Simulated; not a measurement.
# A series of single points on ScCu

System: ScCu (2 atoms in the cell).
Method: DFT PBEsol, scalar-relativistic, plane waves, PAW, no spin polarisation.

The 7 runs differ only in the geometry, by a shift of atoms along one path in a fixed cell. The shift s is measured from run 4: Cu2 moves along the Cartesian direction (0.00, 0.00, 1.00). The structure derives from an entry of the Crystallography Open Database.

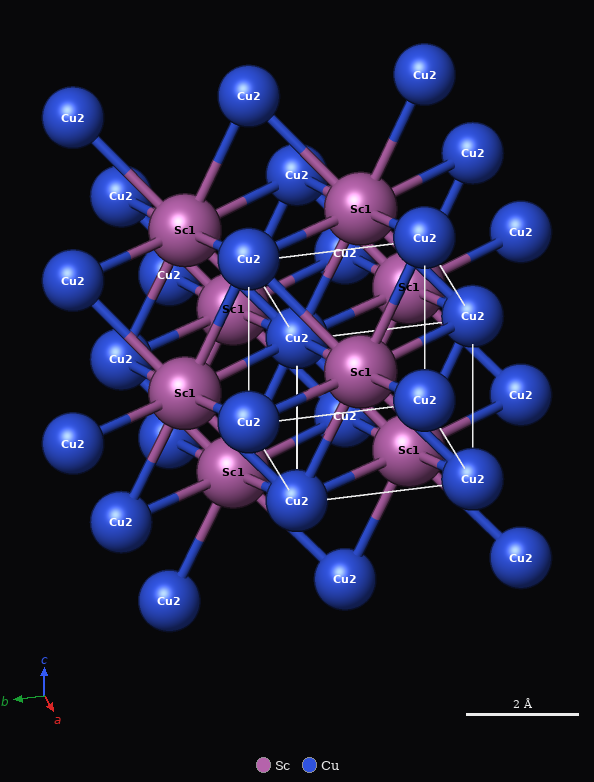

Figure 1. The structure of run 4 (ball-and-stick view of the cell of the calculation, repeated 2 × 2 × 2, seen at an oblique angle; atoms are numbered from 1 in the order of the input). An atom can appear more than once, as a periodic image.

### Input of run 4
```yaml
crystal:
  lattice:
    - [3.256, 0.0, 0.0]
    - [0.0, 3.256, 0.0]
    - [0.0, 0.0, 3.256]
  atoms:
    - { symbol: Sc, position: [0.5, 0.5, 0.5] }
    - { symbol: Cu, position: [0.0, 0.0, 0.0153562654] }
basis:
  ecutwfc: 420
kpoints:
  mp_grid: { grid: [14, 14, 14] }
hamiltonian:
  xc: pbesol
scf:
  occupations: { method: gaussian, width: 0.15 }
output:
  forces: true
  stress: true
  eigenvalues: true
```

Command:
```bash
dft run input.yaml --threads 1 --pin off --max-ram 2560MiB --backend cpu --events-out ev --progress --plain --runs-dir out
```

Run 6 differs from it as follows:
```diff
-    - { symbol: Cu, position: [0.0, 0.0, 0.0153562654] }
+    - { symbol: Cu, position: [0.0, 0.0, 0.0460687961] }
```

### Results, with one run withheld

| run | shift s of Cu2 (Å) | free energy per atom, from the lowest run given (meV) | pressure (GPa) | force along the path (eV/Å) |
| --- | --- | --- | --- | --- |
| 1 | −0.2500 | 30.29 | −2.92 | 0.621 |
| 2 | −0.1500 | 7.16 | −3.64 | 0.306 |
| 3 | −0.0250 | 0.00 | −3.87 | −0.076 |
| 4 | 0.0000 | 1.43 | −3.82 | −0.152 |
| 5 | 0.0250 | 3.81 | −3.75 | −0.229 |
| 6 | 0.1000 | ? | ? | ? |
| 7 | 0.1250 | 23.03 | −3.14 | −0.541 |

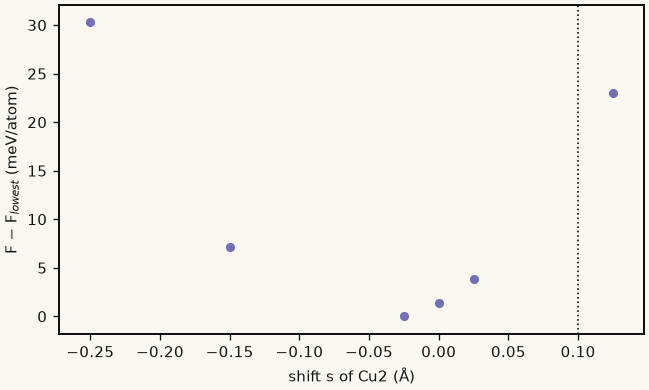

Figure 2. Free energy per atom of the runs given; the dotted line marks run 6.

Fit the runs given and predict run 6.

A cubic polynomial in the coordinate, fitted to the 6 runs given, misses them by at most 0.02 meV per atom. With x = s + 0.0458, it reads F = −0.49285 + 6.709 x + 768.81 x² − 10.939 x³ (meV per atom). At run 6 it gives 16.79 meV per atom, and the run itself gives 16.76. The slope of the fit gives a force −dF/ds of −0.460 eV/Å along the path (summed over the atoms that move), and the printed forces give −0.462 eV/Å. The fit has its minimum at s = −0.0502 Å.

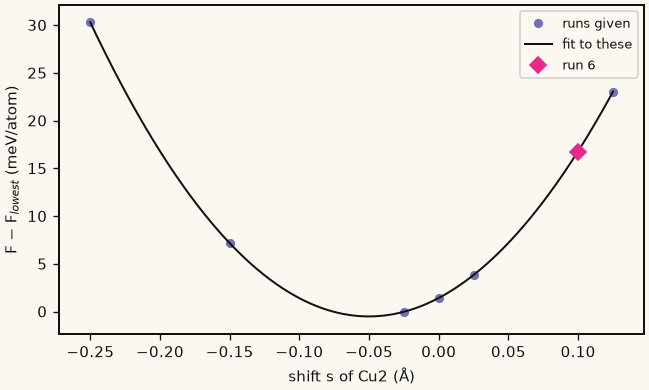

Figure 3. The fit and the withheld run.

### Output, shortened to warnings, some set-up lines, iterations and results (run 6)
```
Basis set: ecut = 420 eV, 691 PW (Γ), exchange–correlation on 48×48×48 points (8 copies of the dense FFT grid, shifted against one another)
Symmetry: 8 space group operations
k-points: 288 of 2744 (time reversal used)
Initial density: superposition of atomic densities (neutral atoms: chi_scale 0, normalization atom), corrected by the library's trained network
[...]
SCF iter   1: F=—  HF=-8700.648554 eV  |F-HF|=—  |Δ(HF+E_count)|=         —  Δρ=1.47e-2  dr2=4.52e-2  ethr=1.77e-3  ⟨swp⟩=3.2  Hψ=20814  notcnv=0
SCF iter   2: F=—  HF=-8700.639879 eV  |F-HF|=—  |Δ(HF+E_count)|=   8.68e-3  Δρ=2.51e-3  dr2=2.75e-3  ethr=1.51e-4  ⟨swp⟩=2.0  Hψ=10228  notcnv=0
SCF iter   3: F=—  HF=-8700.638699 eV  |F-HF|=—  |Δ(HF+E_count)|=   1.18e-3  Δρ=6.61e-4  dr2=1.37e-4  ethr=9.17e-6  ⟨swp⟩=2.1  Hψ=8471  notcnv=0
SCF iter   4: F=—  HF=-8700.638618 eV  |F-HF|=—  |Δ(HF+E_count)|=   8.09e-5  Δρ=1.75e-4  dr2=5.37e-6  ethr=4.58e-7  ⟨swp⟩=2.0  Hψ=7830  notcnv=0
SCF iter   5: F=—  HF=-8700.638619 eV  |F-HF|=—  |Δ(HF+E_count)|=   7.96e-7  Δρ=4.17e-5  dr2=3.28e-7  ethr=1.79e-8  ⟨swp⟩=2.0  Hψ=7509  notcnv=0
SCF iter   6: F=-8700.638619 eV  HF=-8700.638619 eV  |F-HF|=6.27e-8  |Δ(HF+E_count)|=   1.47e-7  Δρ=1.60e-5  dr2=8.74e-8  ethr=3.33e-10  ⟨swp⟩=5.0  Hψ=23129  notcnv=0
SCF 1 converged in 6 iterations: F = -8700.638619 eV  dr2 = 8.74e-8
SCF converged after 6 iterations
Free energy (F): -8700.638619 eV
Harris-Foulkes:  -8700.638619 eV  (|F-HF|=6.27e-8)
Internal energy: -8700.623973 eV  (E = F + TS)
E sigma→0 (E₀):  -8700.631296 eV
Entropy (-TS):   -0.014646 eV (-7.323 meV/atom)
Fermi energy:    12.474169 eV
--- Per-component energies (eV) ---
  E_band       = -581.594365
  E_kinetic    = 560.597965
  E_local      = -5637.145889  (includes V_loc(G=0)·N_el)
  E_nonlocal   = 470.185995
  E_hartree    = 2413.917905
  E_xc         = -192.691363
  E_vxc        = -244.356890  (∫ρ·V_xc dr)
  E_paw        = -2554.623623  (= ΣΔE_a)
  E_vpaw       = -558.699913  (= ΣTr[D̂ρ^β])
  E_aug_tail   = 0.000232  (compensation charges beyond the density's cutoff)
  E_ewald      = -3761.200422
  E_core_change = 0.335227  (= ΣΔE_core)
  E_smearing   = -0.014646  (= −TS)
  E_closure    = -0.000000  (closes the sum)
  Σ components = -8700.638619   (vs F -8700.638619, Δ=0.00e0)
--- Forces (eV/Å), atoms counted from 1 ---
  atom   1  Sc    -0.00000000     0.00000000     0.46219366
  atom   2  Cu     0.00000000     0.00000000    -0.46187719
  max |Σ_I F_I| component: 3.16e-4 eV/Å
--- Stress (GPa, compression-positive) ---
       -3.257619       0.000000      -0.000000
        0.000000      -3.257619       0.000000
       -0.000000       0.000000      -3.504648
  P = ⅓ Tr σ = -3.3400 GPa (-33.400 kbar)
```

Timing: 7 timed runs behind this (PBEsol single point; inputs of 2 atoms) needed 7.2 to 7.5 s of wall time each (median 7.4 s), on one thread of Intel Xeon 6975P-C (Granite Rapids). The hosts were shared with other jobs. The program was a development build.
